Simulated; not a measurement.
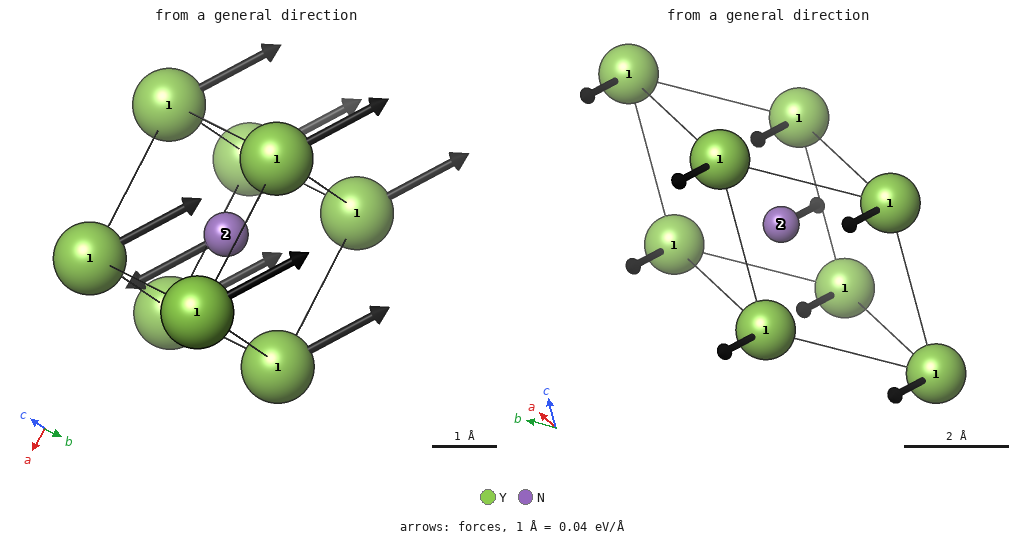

The crystal in a spheres-only representation, seen from two general directions. The parallelepiped is the simulation cell. The arrows are the computed forces on the atoms.

System: YN. Method used: unnamed code, DFT LDA, scalar-relativistic, plane waves, PAW. It ran with a basis cut at 420 eV, a 12×12×12 k-point grid, Gaussian smearing of 0.03 eV, no spin polarisation.

Q: Would an optimiser stop at this geometry?

A: No. The atoms still feel forces of up to about 0.061 eV/Å, above a usual threshold of 0.01 to 0.03 eV/Å.

Q: Where does the largest force act?

A: Y1 and N2, about 0.061 eV/Å.

It derives from a structure as deposited in the Crystallography Open Database. The cell was then strained or its atoms displaced on purpose. It went into a calculation with the program.

Timing: the LDA single point behind this (2 atoms in its input) needed 12 s on one thread of Arm Neoverse N1. The host was shared, so the time is rough. The program was a development build.
